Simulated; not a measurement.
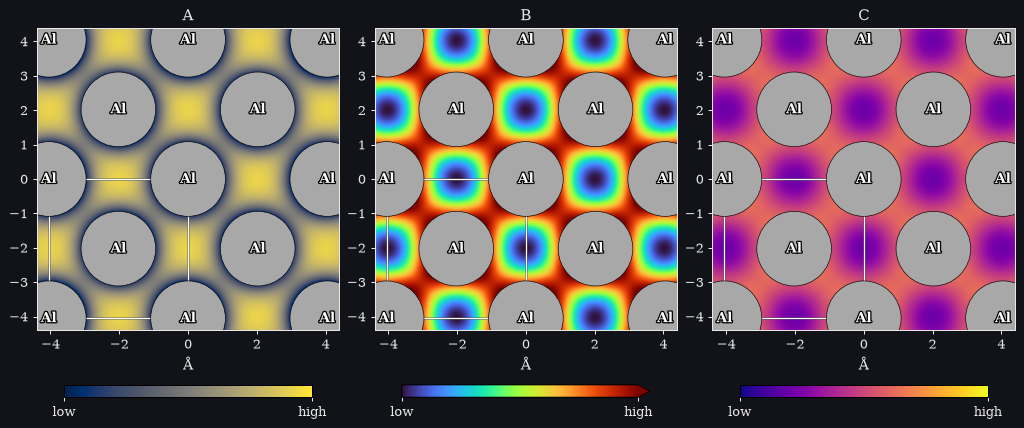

Al: 3 fields on the (001) plane of the conventional cell, with unlabelled colour scales. Grey discs cover the atomic cores.

Space group Fm-3m.

The calculation used Kohn-Sham DFT of a periodic cell, PBE, SSSP precision PAW.

```
Al
1.0
     4.04961    0.00000    0.00000
     0.00000    4.04961    0.00000
     0.00000    0.00000    4.04961
Al
4
Direct
  0.00000 0.00000 0.00000
  0.50000 0.50000 0.00000
  0.50000 0.00000 0.50000
  0.00000 0.50000 0.50000
```

### Match the panels to the quantities (electron localisation function, electrostatic potential energy of an electron and valence pseudo-density).

Panel A: electrostatic potential energy of an electron (low next to the atoms, rising into the space between them). Panel B: valence pseudo-density. Panel C: electron localisation function. From the grid: Al–Al (2.86 Å): ρ at the midpoint is about 0.2 e/Å³; the ELF peaks at about 0.60 between the atoms.

Timing: a run of the PBE band structure behind this took 0.51 s on 2 threads of Arm Neoverse V2, with a peak memory of 0.25 GiB. The host was shared, so the time is rough. The program was a development build.
